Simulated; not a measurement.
## Geometry relaxation of CoSi2 (part 1 of 2)

- system: CoSi2 (slab, 12 atoms in the cell)
- method: DFT PBEsol, scalar-relativistic, plane waves, PAW, no spin polarisation

The structure derives from an entry of the Crystallography Open Database. It belongs to a series of runs on one base structure; here: (1 1 1) slab, atoms relaxed. Figures and captions count atoms from 1; the log counts them from 0 in places.

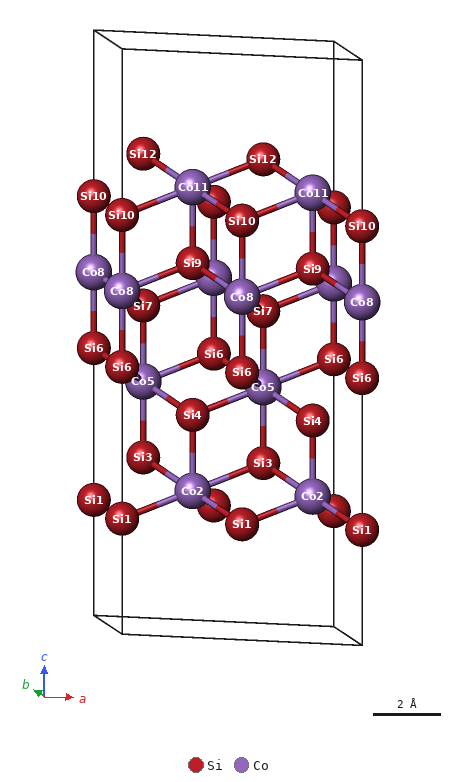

Fig. 1: The input geometry (ball-and-stick view of the 2 × 1 repeat of the cell, with the vacuum cut short, seen slightly off an axis; atoms are numbered from 1 in the order of the input). An atom can appear more than once, as a periodic image. Near neighbours in the periodic cell (some may lie outside the picture): Si has 3 Co at 2.30 Å; Co has 7 Si at 2.30 Å; Si has 4 Co at 2.30 Å; Co has 8 Si at 2.30 Å.

Key numbers:

```json
{"quantity": "outcome", "value": "converged"}
{"quantity": "electrons treated", "value": "100"}
{"quantity": "free energy", "value": "−25348.2618 eV"}
{"quantity": "work function, top face", "value": "5.07 eV"}
{"quantity": "work function, bottom face", "value": "5.07 eV"}
{"quantity": "Fermi energy", "value": "3.622 eV"}
{"quantity": "gap on the k-point mesh", "value": "none (metallic)"}
{"quantity": "final volume", "value": "314.50 Å³"}
{"quantity": "work function (upper face)", "value": "5.07 eV"}
{"quantity": "largest force (length of the vector) at the end", "value": "0.005 eV/Å"}
{"quantity": "hardware", "value": "2 threads of AMD EPYC (Zen 5), 32 GiB of memory available, shared host"}
{"quantity": "wall time", "value": "32 s (CPU time 61 s)"}
{"quantity": "peak memory", "value": "0.76 GiB"}
```

Remarks:

The run has no spin polarisation, so a magnetic state may lie lower.

The input:
```yaml
crystal:
  lattice:
    - [3.7565103795, 0.0, 0.0]
    - [-1.8782551897, 3.2532334182, 0.0]
    - [0.0, 0.0, 25.7351225838]
  atoms:
    - { symbol: Si, position: [0.0, 0.0, 0.2914305139] }
    - { symbol: Co, position: [0.6666666667, 0.3333333333, 0.3212261548] }
    - { symbol: Si, position: [0.3333333333, 0.6666666667, 0.3510217956] }
    - { symbol: Si, position: [0.6666666667, 0.3333333333, 0.4106130774] }
    - { symbol: Co, position: [0.3333333333, 0.6666666667, 0.4404087183] }
    - { symbol: Si, position: [0.0, 0.0, 0.4702043591] }
    - { symbol: Si, position: [0.3333333333, 0.6666666667, 0.5297956409] }
    - { symbol: Co, position: [0.0, 0.0, 0.5595912817] }
    - { symbol: Si, position: [0.6666666667, 0.3333333333, 0.5893869226] }
    - { symbol: Si, position: [0.0, 0.0, 0.6489782044] }
    - { symbol: Co, position: [0.6666666667, 0.3333333333, 0.6787738452] }
    - { symbol: Si, position: [0.3333333333, 0.6666666667, 0.7085694861] }
basis:
  ecutwfc: 420
kpoints:
  mp_grid: { grid: [9, 9, 1] }
hamiltonian:
  xc: pbesol
scf:
  occupations: { method: gaussian, width: 0.1 }
output:
  forces: true
  eigenvalues: true
  write_density: true
  write_potential: true
  elf: true
  volumetric_format: npy
relax:
  adjacent_minimum: "off"
  f_tol: 0.02
  max_steps: 60
efield:
  axis: 3
  dipole_correction: true
  ramp_width: 0.04
```

Launched with:
```bash
dft run input.yaml --threads 2 --pin off --max-ram 5120MiB --backend cpu --events-out ev --progress --plain --runs-dir out
```

What the program printed:
```
Engine: dft, x86_64-unknown-linux-gnu
Pseudopotentials: kind: paw
Pseudopotential: Si, paw, valence charge 4, recommended cutoff 420 eV (normal), Si.paw
Pseudopotential: Co, paw, valence charge 17, recommended cutoff 420 eV (normal), Co.paw
Functional definition: PBEsol
  exchange = pbesol_x
  correlation = pbesol_c
Crystal: 12 atoms, lattice volume = 314.504 Å³
Basis set: ecut = 420 eV, 6171 PW (Γ), exchange–correlation on 54×54×360 points (8 copies of the dense FFT grid, shifted against one another)
Bands: 62, of which v1, the nominal top of the filled ones, is band 50 counted from 1 (49 counted from 0)
Symmetry: 6 space group operations
k-points: 12 of 81 (time reversal used)
Non-local potential: Si, projectors of the file, l = 0: 2, l = 1: 2, l = 2: 2
Non-local potential: Co, projectors of the file, l = 0: 3, l = 1: 2, l = 2: 3, l = 3: 1
PAW form: soft (Blöchl's): semilocal exchange-correlation on the pseudo side does not see the compensation charge
PAW frozen core: Si, regenerated for the run's functional, and the local potential with it (the file was generated under x = pbe(κ = 0.804, μ = 0.2195149727645171), c = pbe(β = 0.06672455060314922))
PAW frozen core: Co, regenerated for the run's functional, and the local potential with it (the file was generated under x = pbe(κ = 0.804, μ = 0.2195149727645171), c = pbe(β = 0.06672455060314922))
PAW one-centre angular grid: Si, 110 points (default); XC on 64 Gauss nodes
PAW one-centre angular grid: Co, 590 points (default); XC on 64 Gauss nodes
Initial density: superposition of atomic densities (neutral atoms: chi_scale 0, normalization atom), corrected by the library's trained network
Initial wavefunctions: pseudopotential atomic-orbital guess
Functional: x = pbesol(κ = 0.804, μ = 0.12345679012345678), c = pbesol(β = 0.046)
SCF iter   1: F=—  HF=-25348.228189 eV  |F-HF|=—  |Δ(HF+E_count)|=         —  Δρ=1.37e-2  dr2=7.34e-1  ethr=1.77e-3  p=0.000 e·Å  D=3.35e-14 V/Å  ΔV_dip=-0.00 eV  dr2_dipole=4.83e-7  V_vac-E_F(+/−)=4.81/4.81 eV  ⟨swp⟩=10.9  Hψ=4095  notcnv=0  defer=12
efield: sawtooth ramp at fractional position 0.9800 (placed from the atoms, in the widest stretch of the axis that holds none; the zero of the levels goes with the place), width 0.0400; the density the first Hamiltonian is built on has a dipole p = 0.000 e·Å; the dipole correction subtracts the counter field D = 3.35e-14 V/Å, which shifts the + side's vacuum level by -0.00 eV against the − side's; the planar-averaged density in the ramp window peaks in size at 1.1e-5 e/Å³
preconditioner: auto → LDOS  [metal: Δε(μ)=0.010 eV  Ē_g=6.688 eV  σ=0.100 eV  W_gap=0.06  n_scr=72 (ndim 8)  ℏωp=17.3 eV  f_vac=0.459  D(μ)=7.72/eV (n_scr^D=58)  β→1.0]
SCF iter   2: F=—  HF=-25348.208209 eV  |F-HF|=—  |Δ(HF+E_count)|=   2.00e-2  Δρ=1.31e-2  dr2=3.08e-1  ethr=7.34e-4  p=0.000 e·Å  D=1.43e-6 V/Å  ΔV_dip=-0.00 eV  dr2_dipole=2.62e-7  V_vac-E_F(+/−)=4.94/4.94 eV  ⟨swp⟩=2.3  Hψ=1256  notcnv=0  defer=69
SCF iter   3: F=—  HF=-25348.178386 eV  |F-HF|=—  |Δ(HF+E_count)|=   2.98e-2  Δρ=1.62e-3  dr2=2.19e-2  ethr=3.08e-4  p=0.000 e·Å  D=1.94e-6 V/Å  ΔV_dip=-0.00 eV  dr2_dipole=7.62e-8  V_vac-E_F(+/−)=4.93/4.93 eV  ⟨swp⟩=2.2  Hψ=1121  notcnv=0  defer=69
SCF iter   4: F=—  HF=-25348.178513 eV  |F-HF|=—  |Δ(HF+E_count)|=   1.27e-4  Δρ=5.78e-4  dr2=2.48e-3  ethr=2.19e-5  p=0.000 e·Å  D=1.96e-6 V/Å  ΔV_dip=-0.00 eV  dr2_dipole=1.04e-7  V_vac-E_F(+/−)=4.96/4.96 eV  ⟨swp⟩=2.2  Hψ=1031  notcnv=0  defer=69
SCF iter   5: F=—  HF=-25348.178740 eV  |F-HF|=—  |Δ(HF+E_count)|=   2.27e-4  Δρ=3.97e-4  dr2=4.24e-4  ethr=2.48e-6  p=0.000 e·Å  D=1.32e-6 V/Å  ΔV_dip=-0.00 eV  dr2_dipole=3.43e-8  V_vac-E_F(+/−)=4.97/4.97 eV  ⟨swp⟩=2.4  Hψ=1146  notcnv=0  defer=67
SCF iter   6: F=—  HF=-25348.178762 eV  |F-HF|=—  |Δ(HF+E_count)|=   2.18e-5  Δρ=2.62e-4  dr2=1.86e-4  ethr=4.24e-7  p=0.000 e·Å  D=9.62e-7 V/Å  ΔV_dip=-0.00 eV  dr2_dipole=1.03e-8  V_vac-E_F(+/−)=4.97/4.97 eV  ⟨swp⟩=2.2  Hψ=1050  notcnv=0  defer=67
SCF iter   7: F=—  HF=-25348.178747 eV  |F-HF|=—  |Δ(HF+E_count)|=   1.46e-5  Δρ=6.56e-5  dr2=1.85e-5  ethr=1.86e-7  p=0.000 e·Å  D=5.64e-7 V/Å  ΔV_dip=-0.00 eV  dr2_dipole=1.33e-9  V_vac-E_F(+/−)=4.97/4.97 eV  ⟨swp⟩=2.1  Hψ=931  notcnv=0  defer=67
iter 8 did not close the SCF: its close was put off until two iterations running show no level that it waits for move by more than its bar (scf_convergence_deferred on its scf_iter line)
SCF iter   8: F=-25348.178755 eV  HF=-25348.178753 eV  |F-HF|=1.50e-6  |Δ(HF+E_count)|=   5.58e-6  Δρ=1.67e-5  dr2=1.22e-6  ethr=1.00e-8  p=0.000 e·Å  D=2.34e-7 V/Å  ΔV_dip=-0.00 eV  dr2_dipole=5.41e-12  V_vac-E_F(+/−)=4.97/4.97 eV  ⟨swp⟩=24.8  Hψ=7926  notcnv=0
SCF iter   9: F=-25348.178756 eV  HF=-25348.178755 eV  |F-HF|=3.33e-7  |Δ(HF+E_count)|=   2.19e-6  Δρ=4.03e-6  dr2=4.13e-8  ethr=1.22e-9  p=0.000 e·Å  D=6.32e-8 V/Å  ΔV_dip=-0.00 eV  dr2_dipole=2.42e-11  V_vac-E_F(+/−)=4.97/4.97 eV  ⟨swp⟩=12.8  Hψ=6241  notcnv=0
SCF 1 converged in 9 iterations: F = -25348.178756 eV  dr2 = 4.13e-8
  greatest PAW one-centre occupation: 1.000 electrons in one spin orbital (limit 2), on the Co atom at site 10 (counted from 0), in its partial waves of l = 1
relax step   1: F+E_penalty+E_count = -25348.17875555 eV  Δ(F+E_penalty+E_count) = +0.000e0 eV  max|allowed force component| = 6.616e-1 eV/Å  Δτ_max = 0.0000 Å  (9 SCF iters, dr2 threshold 1.00e-5 eV, accepted)
Initial density: handed on by an earlier stage of this run
Initial wavefunctions: those handed on with the density
iter 1 solved again at ethr=4.71e-5 eV; its pass at ethr=3.10e-3 eV (dr2=4.71e-2 eV) is discarded
SCF iter   1: F=—  HF=-25348.244079 eV  |F-HF|=—  |Δ(HF+E_count)|=         —  Δρ=2.26e-3  dr2=4.80e-2  ethr=4.71e-5  p=0.000 e·Å  D=6.32e-8 V/Å  ΔV_dip=-0.00 eV  dr2_dipole=6.66e-11  V_vac-E_F(+/−)=4.98/4.98 eV  ⟨swp⟩=2.0  Hψ=2271  notcnv=0  defer=69
efield: sawtooth ramp at fractional position 0.9800 (handed on by an earlier solve), width 0.0400; the density the first Hamiltonian is built on has a dipole p = 0.000 e·Å; the dipole correction subtracts the counter field D = 6.32e-8 V/Å, which shifts the + side's vacuum level by -0.00 eV against the − side's; the planar-averaged density in the ramp window peaks in size at 2.6e-6 e/Å³
preconditioner: auto → LDOS  [metal: Δε(μ)=0.022 eV  Ē_g=6.759 eV  σ=0.100 eV  W_gap=0.12  n_scr=72 (ndim 8)  ℏωp=17.3 eV  f_vac=0.463  D(μ)=7.43/eV (n_scr^D=58)  β→1.0]
SCF iter   2: F=—  HF=-25348.241010 eV  |F-HF|=—  |Δ(HF+E_count)|=   3.07e-3  Δρ=1.02e-3  dr2=4.14e-3  ethr=4.71e-5  p=-0.000 e·Å  D=-5.17e-7 V/Å  ΔV_dip=0.00 eV  dr2_dipole=3.82e-10  V_vac-E_F(+/−)=5.02/5.02 eV  ⟨swp⟩=1.3  Hψ=712  notcnv=0  defer=69
SCF iter   3: F=—  HF=-25348.241789 eV  |F-HF|=—  |Δ(HF+E_count)|=   7.79e-4  Δρ=8.62e-4  dr2=1.68e-3  ethr=4.14e-6  p=-0.000 e·Å  D=-7.79e-8 V/Å  ΔV_dip=0.00 eV  dr2_dipole=5.09e-11  V_vac-E_F(+/−)=5.04/5.04 eV  ⟨swp⟩=2.0  Hψ=992  notcnv=0  defer=69
SCF iter   4: F=—  HF=-25348.241721 eV  |F-HF|=—  |Δ(HF+E_count)|=   6.80e-5  Δρ=5.08e-4  dr2=7.25e-4  ethr=1.68e-6  p=-0.000 e·Å  D=-7.99e-8 V/Å  ΔV_dip=0.00 eV  dr2_dipole=1.09e-11  V_vac-E_F(+/−)=5.04/5.04 eV  ⟨swp⟩=2.1  Hψ=1084  notcnv=0  defer=69
SCF iter   5: F=—  HF=-25348.241698 eV  |F-HF|=—  |Δ(HF+E_count)|=   2.34e-5  Δρ=9.37e-5  dr2=3.44e-5  ethr=7.25e-7  p=-0.000 e·Å  D=-3.07e-8 V/Å  ΔV_dip=0.00 eV  dr2_dipole=7.27e-12  V_vac-E_F(+/−)=5.05/5.05 eV  ⟨swp⟩=2.0  Hψ=931  notcnv=0  defer=69
SCF iter   6: F=-25348.241705 eV  HF=-25348.241707 eV  |F-HF|=2.28e-6  |Δ(HF+E_count)|=   9.48e-6  Δρ=3.11e-5  dr2=4.34e-6  ethr=2.74e-8  p=0.000 e·Å  D=1.21e-9 V/Å  ΔV_dip=-0.00 eV  dr2_dipole=2.20e-12  V_vac-E_F(+/−)=5.05/5.05 eV  ⟨swp⟩=25.9  Hψ=8916  notcnv=0
SCF 2 converged in 6 iterations: F = -25348.241705 eV  dr2 = 4.34e-6
  greatest PAW one-centre occupation: 1.000 electrons in one spin orbital (limit 2), on the Co atom at site 1 (counted from 0), in its partial waves of l = 1
relax step   2: F+E_penalty+E_count = -25348.24170501 eV  Δ(F+E_penalty+E_count) = -6.295e-2 eV  max|allowed force component| = 2.959e-1 eV/Å  Δτ_max = 0.0637 Å  (6 SCF iters, dr2 threshold 2.74e-5 eV, accepted)
SCF iter   1: F=—  HF=-25348.266592 eV  |F-HF|=—  |Δ(HF+E_count)|=         —  Δρ=1.88e-3  dr2=1.69e-2  ethr=5.70e-4  p=0.000 e·Å  D=1.22e-9 V/Å  ΔV_dip=-0.00 eV  dr2_dipole=1.19e-10  V_vac-E_F(+/−)=5.04/5.04 eV  ⟨swp⟩=3.4  Hψ=1495  notcnv=0  defer=69
efield: sawtooth ramp at fractional position 0.9800 (handed on by an earlier solve), width 0.0400; the density the first Hamiltonian is built on has a dipole p = 0.000 e·Å; the dipole correction subtracts the counter field D = 1.22e-9 V/Å, which shifts the + side's vacuum level by -0.00 eV against the − side's; the planar-averaged density in the ramp window peaks in size at 7.2e-7 e/Å³
preconditioner: auto → LDOS  [metal: Δε(μ)=0.024 eV  Ē_g=6.799 eV  σ=0.100 eV  W_gap=0.13  n_scr=72 (ndim 8)  ℏωp=17.3 eV  f_vac=0.469  D(μ)=7.09/eV (n_scr^D=46)  β→1.0]
SCF iter   2: F=—  HF=-25348.262591 eV  |F-HF|=—  |Δ(HF+E_count)|=   4.00e-3  Δρ=1.56e-3  dr2=8.63e-3  ethr=1.69e-5  p=0.000 e·Å  D=9.82e-8 V/Å  ΔV_dip=-0.00 eV  dr2_dipole=7.94e-14  V_vac-E_F(+/−)=5.05/5.05 eV  ⟨swp⟩=3.0  Hψ=1579  notcnv=0  defer=68
SCF iter   3: F=—  HF=-25348.260859 eV  |F-HF|=—  |Δ(HF+E_count)|=   1.73e-3  Δρ=7.23e-4  dr2=9.96e-4  ethr=8.63e-6  p=0.000 e·Å  D=1.03e-7 V/Å  ΔV_dip=-0.00 eV  dr2_dipole=7.83e-11  V_vac-E_F(+/−)=5.07/5.07 eV  ⟨swp⟩=2.0  Hψ=1066  notcnv=0  defer=68
SCF iter   4: F=—  HF=-25348.260936 eV  |F-HF|=—  |Δ(HF+E_count)|=   7.74e-5  Δρ=4.64e-4  dr2=5.28e-4  ethr=9.96e-7  p=0.000 e·Å  D=4.19e-8 V/Å  ΔV_dip=-0.00 eV  dr2_dipole=1.57e-11  V_vac-E_F(+/−)=5.07/5.07 eV  ⟨swp⟩=3.9  Hψ=1691  notcnv=0  defer=68
SCF iter   5: F=—  HF=-25348.260929 eV  |F-HF|=—  |Δ(HF+E_count)|=   7.02e-6  Δρ=3.39e-4  dr2=2.65e-4  ethr=5.28e-7  p=0.000 e·Å  D=2.51e-9 V/Å  ΔV_dip=-0.00 eV  dr2_dipole=9.10e-14  V_vac-E_F(+/−)=5.07/5.07 eV  ⟨swp⟩=1.0  Hψ=676  notcnv=0  defer=68
SCF iter   6: F=—  HF=-25348.260914 eV  |F-HF|=—  |Δ(HF+E_count)|=   1.55e-5  Δρ=5.45e-5  dr2=6.50e-6  ethr=2.65e-7  p=-0.000 e·Å  D=-1.85e-8 V/Å  ΔV_dip=0.00 eV  dr2_dipole=4.93e-12  V_vac-E_F(+/−)=5.08/5.08 eV  ⟨swp⟩=2.0  Hψ=871  notcnv=0  defer=68
SCF iter   7: F=-25348.260917 eV  HF=-25348.260916 eV  |F-HF|=5.61e-7  |Δ(HF+E_count)|=   2.46e-6  Δρ=1.79e-5  dr2=5.43e-7  ethr=5.47e-9  p=-0.000 e·Å  D=-1.03e-8 V/Å  ΔV_dip=0.00 eV  dr2_dipole=4.10e-13  V_vac-E_F(+/−)=5.08/5.08 eV  ⟨swp⟩=25.8  Hψ=8689  notcnv=0
SCF 3 converged in 7 iterations: F = -25348.260917 eV  dr2 = 5.43e-7
relax step   3: F+E_penalty+E_count = -25348.26091694 eV  Δ(F+E_penalty+E_count) = -1.921e-2 eV  max|allowed force component| = 5.340e-2 eV/Å  Δτ_max = 0.0662 Å  (7 SCF iters, dr2 threshold 5.47e-6 eV, accepted)
SCF iter   1: F=—  HF=-25348.261782 eV  |F-HF|=—  |Δ(HF+E_count)|=         —  Δρ=5.46e-4  dr2=1.56e-3  ethr=6.36e-6  p=-0.000 e·Å  D=-1.03e-8 V/Å  ΔV_dip=0.00 eV  dr2_dipole=2.49e-13  V_vac-E_F(+/−)=5.07/5.07 eV  ⟨swp⟩=3.0  Hψ=1733  notcnv=0  defer=66
efield: sawtooth ramp at fractional position 0.9800 (handed on by an earlier solve), width 0.0400; the density the first Hamiltonian is built on has a dipole p = -0.000 e·Å; the dipole correction subtracts the counter field D = -1.03e-8 V/Å, which shifts the + side's vacuum level by +0.00 eV against the − side's; the planar-averaged density in the ramp window peaks in size at 3.4e-7 e/Å³
preconditioner: auto → LDOS  [metal: Δε(μ)=0.052 eV  Ē_g=6.798 eV  σ=0.100 eV  W_gap=0.28  n_scr=72 (ndim 8)  ℏωp=17.3 eV  f_vac=0.468  D(μ)=6.71/eV (n_scr^D=34)  β→1.0]
SCF iter   2: F=—  HF=-25348.261630 eV  |F-HF|=—  |Δ(HF+E_count)|=   1.53e-4  Δρ=4.43e-4  dr2=6.22e-4  ethr=1.56e-6  p=0.000 e·Å  D=3.45e-8 V/Å  ΔV_dip=-0.00 eV  dr2_dipole=3.07e-13  V_vac-E_F(+/−)=5.07/5.07 eV  ⟨swp⟩=2.1  Hψ=1270  notcnv=0  defer=66
SCF iter   3: F=—  HF=-25348.261496 eV  |F-HF|=—  |Δ(HF+E_count)|=   1.34e-4  Δρ=3.17e-4  dr2=2.43e-4  ethr=6.22e-7  p=0.000 e·Å  D=6.48e-8 V/Å  ΔV_dip=-0.00 eV  dr2_dipole=2.88e-12  V_vac-E_F(+/−)=5.07/5.07 eV  ⟨swp⟩=2.4  Hψ=1271  notcnv=0  defer=66
SCF iter   4: F=—  HF=-25348.261467 eV  |F-HF|=—  |Δ(HF+E_count)|=   2.87e-5  Δρ=3.62e-5  dr2=1.59e-5  ethr=2.43e-7  p=0.000 e·Å  D=4.67e-8 V/Å  ΔV_dip=-0.00 eV  dr2_dipole=3.39e-13  V_vac-E_F(+/−)=5.07/5.07 eV  ⟨swp⟩=2.2  Hψ=1002  notcnv=0  defer=66
SCF iter   5: F=—  HF=-25348.261543 eV  |F-HF|=—  |Δ(HF+E_count)|=   7.54e-5  Δρ=1.53e-5  dr2=2.60e-6  ethr=1.59e-8  p=0.000 e·Å  D=4.08e-8 V/Å  ΔV_dip=-0.00 eV  dr2_dipole=1.60e-11  V_vac-E_F(+/−)=5.07/5.07 eV  ⟨swp⟩=2.5  Hψ=1190  notcnv=0  defer=66
SCF iter   6: F=—  HF=-25348.261544 eV  |F-HF|=—  |Δ(HF+E_count)|=   9.50e-7  Δρ=1.32e-5  dr2=3.44e-7  ethr=2.60e-9  p=0.000 e·Å  D=3.46e-9 V/Å  ΔV_dip=-0.00 eV  dr2_dipole=6.02e-13  V_vac-E_F(+/−)=5.07/5.07 eV  ⟨swp⟩=2.3  Hψ=917  notcnv=0  defer=66
SCF iter   7: F=-25348.261544 eV  HF=-25348.261544 eV  |F-HF|=2.55e-8  |Δ(HF+E_count)|=   1.39e-7  Δρ=1.52e-6  dr2=9.12e-9  ethr=1.00e-10  p=0.000 e·Å  D=5.15e-10 V/Å  ΔV_dip=-0.00 eV  dr2_dipole=6.76e-13  V_vac-E_F(+/−)=5.07/5.07 eV  ⟨swp⟩=20.8  Hψ=6775  notcnv=0
SCF 4 converged in 7 iterations: F = -25348.261544 eV  dr2 = 9.12e-9
relax step   4: F+E_penalty+E_count = -25348.26154369 eV  Δ(F+E_penalty+E_count) = -6.267e-4 eV  max|allowed force component| = 3.548e-2 eV/Å  Δτ_max = 0.0080 Å  (7 SCF iters, accepted)
SCF iter   1: F=—  HF=-25348.261906 eV  |F-HF|=—  |Δ(HF+E_count)|=         —  Δρ=4.33e-4  dr2=2.26e-3  ethr=4.00e-6  p=0.000 e·Å  D=5.15e-10 V/Å  ΔV_dip=-0.00 eV  dr2_dipole=8.63e-12  V_vac-E_F(+/−)=5.07/5.07 eV  ⟨swp⟩=2.8  Hψ=1501  notcnv=0  defer=20
efield: sawtooth ramp at fractional position 0.9800 (handed on by an earlier solve), width 0.0400; the density the first Hamiltonian is built on has a dipole p = 0.000 e·Å; the dipole correction subtracts the counter field D = 5.15e-10 V/Å, which shifts the + side's vacuum level by -0.00 eV against the − side's; the planar-averaged density in the ramp window peaks in size at 5.5e-7 e/Å³
preconditioner: auto → LDOS  [metal: Δε(μ)=0.040 eV  Ē_g=6.799 eV  σ=0.100 eV  W_gap=0.22  n_scr=72 (ndim 8)  ℏωp=17.3 eV  f_vac=0.468  D(μ)=6.82/eV (n_scr^D=34)  β→1.0]
SCF iter   2: F=—  HF=-25348.261784 eV  |F-HF|=—  |Δ(HF+E_count)|=   1.22e-4  Δρ=2.13e-4  dr2=3.06e-4  ethr=2.26e-6  p=-0.000 e·Å  D=-8.39e-8 V/Å  ΔV_dip=0.00 eV  dr2_dipole=8.19e-12  V_vac-E_F(+/−)=5.07/5.07 eV  ⟨swp⟩=2.2  Hψ=1217  notcnv=0  defer=19
SCF iter   3: F=—  HF=-25348.261756 eV  |F-HF|=—  |Δ(HF+E_count)|=   2.79e-5  Δρ=2.52e-4  dr2=2.02e-4  ethr=3.06e-7  p=-0.000 e·Å  D=-8.11e-8 V/Å  ΔV_dip=0.00 eV  dr2_dipole=2.22e-12  V_vac-E_F(+/−)=5.07/5.07 eV  ⟨swp⟩=2.5  Hψ=1249  notcnv=0  defer=19
SCF iter   4: F=—  HF=-25348.261730 eV  |F-HF|=—  |Δ(HF+E_count)|=   2.64e-5  Δρ=1.07e-4  dr2=2.47e-5  ethr=2.02e-7  p=-0.000 e·Å  D=-5.05e-8 V/Å  ΔV_dip=0.00 eV  dr2_dipole=4.08e-13  V_vac-E_F(+/−)=5.07/5.07 eV  ⟨swp⟩=2.0  Hψ=1009  notcnv=0  defer=19
SCF iter   5: F=—  HF=-25348.261782 eV  |F-HF|=—  |Δ(HF+E_count)|=   5.22e-5  Δρ=1.59e-5  dr2=1.06e-6  ethr=2.47e-8  p=-0.000 e·Å  D=-2.56e-8 V/Å  ΔV_dip=0.00 eV  dr2_dipole=7.25e-12  V_vac-E_F(+/−)=5.07/5.07 eV  ⟨swp⟩=2.0  Hψ=1025  notcnv=0  defer=19
SCF iter   6: F=—  HF=-25348.261785 eV  |F-HF|=—  |Δ(HF+E_count)|=   3.05e-6  Δρ=6.98e-6  dr2=1.21e-7  ethr=1.06e-9  p=-0.000 e·Å  D=-1.36e-8 V/Å  ΔV_dip=0.00 eV  dr2_dipole=3.33e-12  V_vac-E_F(+/−)=5.07/5.07 eV  ⟨swp⟩=2.3  Hψ=1067  notcnv=0  defer=19
SCF iter   7: F=-25348.261785 eV  HF=-25348.261785 eV  |F-HF|=2.04e-9  |Δ(HF+E_count)|=   2.98e-7  Δρ=2.25e-6  dr2=1.54e-8  ethr=1.00e-10  p=-0.000 e·Å  D=-1.87e-9 V/Å  ΔV_dip=0.00 eV  dr2_dipole=1.24e-12  V_vac-E_F(+/−)=5.07/5.07 eV  ⟨swp⟩=18.4  Hψ=6374  notcnv=0
SCF 5 converged in 7 iterations: F = -25348.261785 eV  dr2 = 1.54e-8
relax step   5: F+E_penalty+E_count = -25348.26178521 eV  Δ(F+E_penalty+E_count) = -2.415e-4 eV  max|allowed force component| = 4.904e-3 eV/Å  Δτ_max = 0.0045 Å  (7 SCF iters, accepted)
```
